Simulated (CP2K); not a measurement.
**Energy of NbW along an even scaling of the cell**

System: NbW (2 atoms in the cell).
Method: Kohn-Sham DFT of a periodic cell, PBE, GTH-PBE with UZH-TZVP basis, no spin polarisation (CP2K 2026.2).

The 6 runs differ only in the geometry, by an even scaling of the cell at fixed fractional positions. The structure derives from a Materials Project entry.

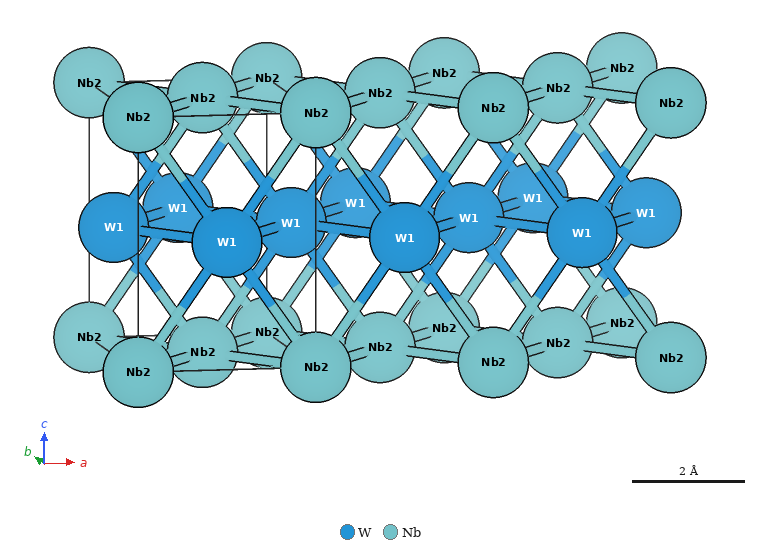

Figure 1. The structure of run 4 (ball-and-stick view of the cell 2 times as large as that of the calculation, set on its symmetry axes, repeated 3 × 1 × 1, seen slightly off an axis; atoms are numbered from 1 in the order of the input). An atom can appear more than once, as a periodic image.

### Input of run 4
```
&GLOBAL
  PROJECT nbw_eos
  RUN_TYPE ENERGY_FORCE
  PRINT_LEVEL LOW
&END GLOBAL
&FORCE_EVAL
  METHOD QS
  STRESS_TENSOR ANALYTICAL
  &DFT
    BASIS_SET_FILE_NAME BASIS_MOLOPT_UZH
    POTENTIAL_FILE_NAME POTENTIAL_UZH
    WFN_RESTART_FILE_NAME previous-RESTART.kp
    &MGRID
      CUTOFF 450
      REL_CUTOFF 60
      NGRIDS 4
    &END MGRID
    &QS
      METHOD GPW
      EPS_DEFAULT 1.0E-10
    &END QS
    &KPOINTS
      SCHEME MONKHORST-PACK 10 10 6
      GAMMA_CENTERED T
      SYMMETRY T
      SYMMETRY_BACKEND SPGLIB
    &END KPOINTS
    &SCF
      SCF_GUESS RESTART
      EPS_SCF 1.0E-6
      MAX_SCF 100
      ADDED_MOS 16
      CHOLESKY OFF
      EPS_EIGVAL 1.0E-7
      &DIAGONALIZATION ON
        ALGORITHM STANDARD
      &END DIAGONALIZATION
      &MIXING ON
        METHOD BROYDEN_MIXING
        ALPHA 0.4
        BETA 1.5
        NBUFFER 8
      &END MIXING
      &SMEAR ON
        METHOD FERMI_DIRAC
        ELECTRONIC_TEMPERATURE [K] 580.226
      &END SMEAR
    &END SCF
    &XC
      &XC_FUNCTIONAL
        &GGA_X_PBE
        &END GGA_X_PBE
        &GGA_C_PBE
        &END GGA_C_PBE
      &END XC_FUNCTIONAL
    &END XC
    &PRINT
      &KPOINTS ON
      &END KPOINTS
      &MULLIKEN ON
      &END MULLIKEN
      &MO ON
        ENERGIES T
        OCCUPATION_NUMBERS T
        &EACH
          QS_SCF 0
        &END EACH
        ADD_LAST NUMERIC
      &END MO
    &END PRINT
  &END DFT
  &SUBSYS
    &CELL
      ABC 2.8087220546 2.8087220547 4.6289491584
      ALPHA_BETA_GAMMA 90.0000000000 90.0000000000 109.1448732476
      PERIODIC XYZ
    &END CELL
    &COORD
      SCALED
      W   0.5000000000 0.5000000000 0.5000000000
      Nb  0.0000000000 0.0000000000 0.0000000000
    &END COORD
    &KIND W
      BASIS_SET TZVP-MOLOPT-PBE-GTH-q14
      POTENTIAL GTH-PBE-q14
    &END KIND
    &KIND Nb
      BASIS_SET TZVP-MOLOPT-PBE-GTH-q13
      POTENTIAL GTH-PBE-q13
    &END KIND
    &PRINT
      &ATOMIC_COORDINATES ON
      &END ATOMIC_COORDINATES
      &CELL ON
      &END CELL
      &SYMMETRY ON
      &END SYMMETRY
    &END PRINT
  &END SUBSYS
  &PRINT
    &FORCES ON
    &END FORCES
    &STRESS_TENSOR ON
    &END STRESS_TENSOR
  &END PRINT
&END FORCE_EVAL
```

Command:
```bash
OMP_NUM_THREADS=1 cp2k.psmp -i nbw_eos.inp -o nbw_eos.out
```

Lattice vectors (Å) and fractional positions of run 4:
```
   2.808722    0.000000    0.000000
  -0.921143    2.653378    0.000000
   0.000000    0.000000    4.628949
W   0.500000  0.500000  0.500000
Nb  0.000000  0.000000  0.000000
```

Run 2 has the same physical settings and fractional positions; its lattice vectors (Å) are:
```
   2.752532    0.000000    0.000000
  -0.902715    2.600296    0.000000
   0.000000    0.000000    4.536345
```

### Results, with one run withheld

```csv
run,volume per atom (Å³),"free energy per atom, from the lowest run given (meV)",pressure (GPa)
1,15.896,50.28,17.15
2,16.234,?,?
3,16.572,3.07,5.60
4,17.249,0.00,−3.82
5,17.587,12.39,−7.85
6,17.925,32.85,−11.48
```

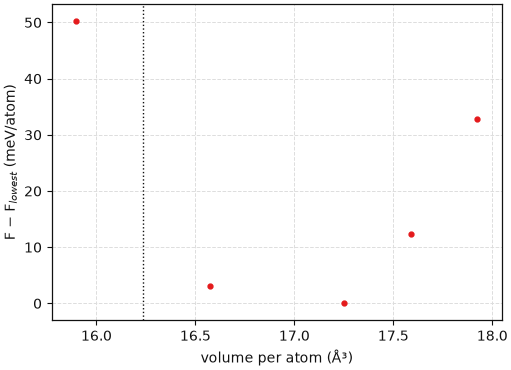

Figure 2. Free energy per atom of the runs given; the dotted line marks run 2.

What should run 2 give?

A cubic polynomial in V^(−2/3) (the Birch–Murnaghan form), fitted to the 5 runs given, misses them by under 0.01 meV per atom. With x = V^(−2/3) − 0.15114 Å⁻², it reads F = −3.3706 − 881.45 x + 1.2042e+06 x² + 6.6652e+05 x³ (meV per atom). At run 2 it gives 20.57 meV per atom, and the run itself gives 20.57. The slope of the fit gives a pressure −dF/dV of 11.09 GPa there, and the run prints 11.08 GPa. The fit has its minimum at 16.957 Å³ per atom, where V d²F/dV² gives 232 GPa. Cell shape and fractional positions are held, so this is the stiffness under even scaling; the relaxed bulk modulus wasn't computed.

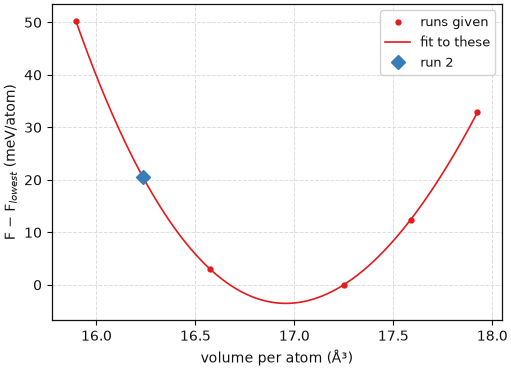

Figure 3. The fit and the withheld run.

### Some lines of the output (run 2)
```
[...]
 CELL| Volume [angstrom^3]:                                            32.468438
 CELL_REF| Volume [angstrom^3]:                                        32.468438
                        Smear method:                                FERMI_DIRAC
  Step     Update method      Time    Convergence         Total energy    Change
  Fermi energy:                                                 0.57405065822948
  Total energy:                                              -124.77601089500793
  Total energy (extrapolated to T->0):                       -124.77578895654869
 MO| E(Fermi):            0.574051 a.u.         15.620713 eV
```

Notes: Spin–orbit coupling is left out, which matters for W.

Timing: 6 timed runs behind this (PBE single point; inputs of 2 atoms) took 2.1 to 3.3 min of wall time each (median 2.3 min), on one thread of Intel Xeon Platinum 8488C (Sapphire Rapids). The hosts were shared with other jobs.
